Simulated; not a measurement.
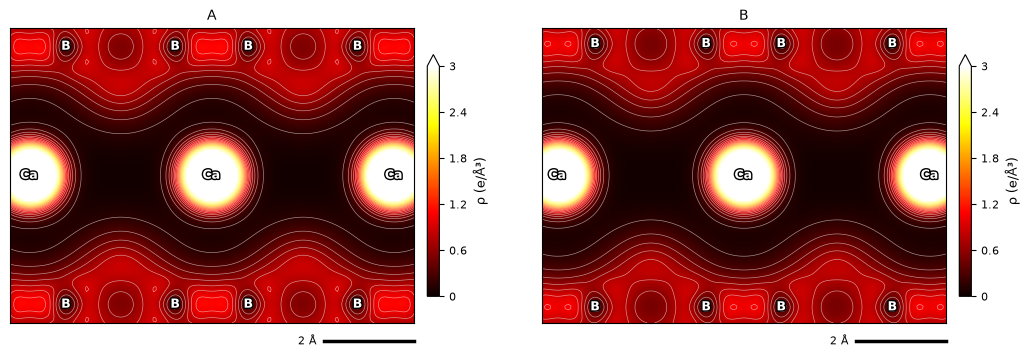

CaB₆. The valence electron density of two cells that differ in size, on the (101) plane of each (indices in the axes of the calculation cell), at one length scale and on one colour scale; one has 9.4 and the other 10.0 Å³ an atom.

Space group Pm-3m.

Method: DFT PBEsol, scalar-relativistic, plane waves, PAW.

Core electrons are frozen (PAW), and the valence fields are smoothed inside the atomic spheres.

The larger cell:

```
CELL_PARAMETERS angstrom
4.12734 0.00000 0.00000
0.00000 4.12734 0.00000
0.00000 0.00000 4.12734
ATOMIC_POSITIONS crystal
Ca 0.50000 0.50000 0.50000
B 0.00000 0.00000 0.29838
B 0.00000 0.00000 0.70162
B 0.29838 0.00000 0.00000
B 0.70162 0.00000 0.00000
B 0.00000 0.29838 0.00000
B 0.00000 0.70162 0.00000
```

The smaller cell: a = 4.043 Å, b = 4.043 Å, c = 4.043 Å, α = 90.00°, β = 90.00°, γ = 90.00°.

**Which is the denser cell? Describe the effect of the change.**

Panel A is the smaller cell, by 6 % in volume. From the larger cell to the smaller, the shortest Ca–B contact goes from 3.03 to 2.97 Å, and the density at its midpoint from 0.1 to 0.11 e/Å³; B–B goes from 1.66 to 1.62 Å, and the density at its midpoint from 1 to 1.1 e/Å³; the pressure goes from 0.0 to 11 GPa.

Wall-clock times with 7 atoms in the input: PBEsol relaxation, 5.5 s; PBEsol single point, 27 s. They ran on 2 threads of Intel Xeon Platinum 8488C (Sapphire Rapids). The times give a sense of scale, and aren't a controlled comparison. The hosts were shared with other jobs. The program was a development build.
